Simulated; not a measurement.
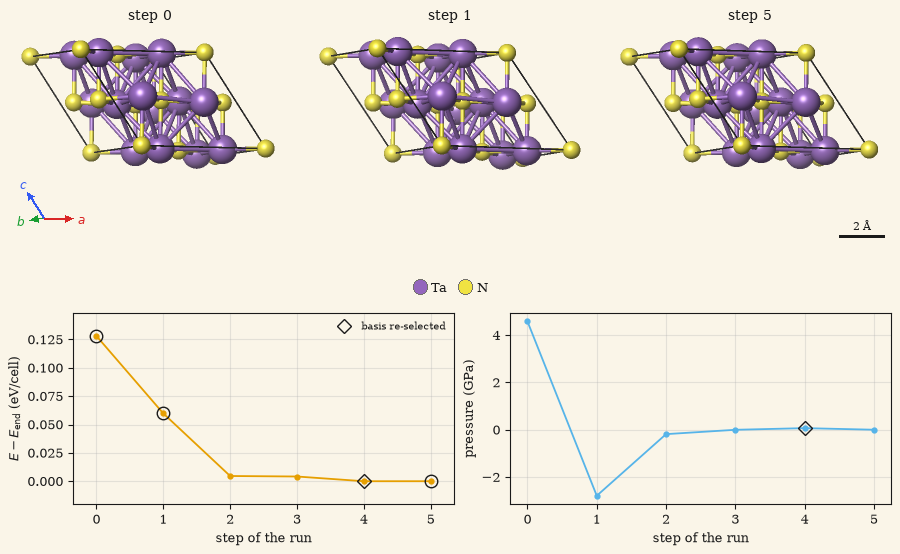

Frames of a relaxation of solid Ta₄N₃ (set up in P1), marked on the history of the run. The picture is a ball-and-stick view of the larger cell on standard axes (2 times the calculation's cell), seen from a free direction.

Case: all atoms moved at random, sigma 0.02 Å for each component, cell strained at random, sigma 0.01; relaxed back.

All numbers below come from DFT PBEsol, scalar-relativistic, plane waves, PAW.

Input
```yaml
crystal:
  lattice:
    - [-2.1248551504, 2.1494296274, 4.2893493391]
    - [2.1178049973, -2.0888462304, 4.2548640255]
    - [2.2160878287, 2.1800789086, -4.2584587908]
  atoms:
    - { symbol: Ta, position: [-0.0019320027, 0.5012935548, 0.5024889425] }
    - { symbol: Ta, position: [0.260357173, 0.2585856051, -0.0064410127] }
    - { symbol: Ta, position: [0.5056788518, 0.0011258207, 0.4994444001] }
    - { symbol: Ta, position: [0.7409547957, 0.7410116559, 0.0062054141] }
    - { symbol: "N", position: [0.7483413862, 0.2501508407, 0.4967408211] }
    - { symbol: "N", position: [-0.0003470391, -0.0027608193, -0.001745686] }
    - { symbol: "N", position: [0.2469468351, 0.750593342, 0.5033071209] }
basis:
  ecutwfc: 420
kpoints:
  mp_grid: { grid: [12, 12, 12] }
hamiltonian:
  xc: pbesol
scf:
  occupations: { method: gaussian, width: 0.15 }
output:
  forces: true
  stress: true
  eigenvalues: true
  write_density: true
  write_potential: true
  elf: true
  volumetric_format: npy
relax:
  adjacent_minimum: "off"
  f_tol: 0.01
  max_steps: 80
  cell: { stress_tol: 0.1 }
```

Command:
```bash
dft run input.yaml --threads 2 --pin off --max-ram 5120MiB --backend cpu --events-out ev --progress --plain --runs-dir out
```

Describe the path.

Answer. The run was cut off at its time limit before the program reported convergence, but its last step already meets the force threshold: the largest component is 0.00048 eV/Å against 0.01 eV/Å. The pressure is within 0.01 GPa of its target. The largest move relative to the cell is that of Ta3, 0.034 Å roughly along [1 0 1]. Largest moves by element: Ta 0.034 Å, N 0.029 Å. The drawn cell changes as follows: a 5.997 → 6.162 Å (+2.8 %), b 6.255 → 6.162 Å (−1.5 %), c 5.192 → 5.267 Å (+1.5 %), α 89.6° → 90.0°, β 124.6° → 125.8°; the volume changes by +1.2 %. Some distances before and after: Ta1–Ta3 2.975 → 3.081 Å, Ta2–Ta4 2.998 → 3.087 Å, Ta2–Ta4 (another image) 3.172 → 3.087 Å, Ta1–Ta3 (another image) 3.023 → 3.081 Å. Bond angles that change, for instance: Ta2–N5–Ta4 93.5° → 90.1°, Ta2–N7–Ta4 87.5° → 90.1°, Ta2–N7–Ta4 92.7° → 90.1°. The space group (tolerance 0.01 Å) goes from P1 (No. 1) to I4/mmm (No. 139). Over 4 accepted moves (5 points after the start) the energy falls by 0.128 eV per cell of the calculation. The largest force component goes from 0.71 to 0.00048 eV/Å. Pressure: 4.58 GPa at the start and 0.00 GPa at the end. The SCF was repeated once at an unchanged geometry on a basis and grid sized afresh for the cell, which shifted the energy by 4.2 meV per cell of the calculation at most. Energy changes below include the shifts from bases selected anew. From step 0 to 1: Ta3 moves most (0.03 Å), volume +2.1 %, energy −68.3 meV per cell of the calculation. From step 1 to 5: volume −0.8 %, energy −59.8 meV per cell of the calculation.

| step | E − E(0), meV/atom | largest force component, eV/Å | pressure, GPa | volume, Å³/atom | note |
| --- | --- | --- | --- | --- | --- |
| 0 | 0.00 | 0.7078 | 4.58 | 11.446 |  |
| 1 | -9.76 | 0.2142 | -2.79 | 11.685 |  |
| 2 | -17.64 | 0.0112 | -0.18 | 11.591 |  |
| 3 | -17.70 | 0.0016 | 0.00 | 11.585 |  |
| 4 | -18.30 | 0.0007 | 0.07 | 11.585 | same geometry, new basis |
| 5 | -18.30 | 0.0005 | 0.00 | 11.587 |  |

The PBEsol cell relaxation behind this (7 atoms in its input) was stopped at its time limit after 21 min of wall time on 2 threads of Arm Neoverse V1, with a peak memory of 2.1 GiB. The host was shared, so the time is rough. The program was a development build.
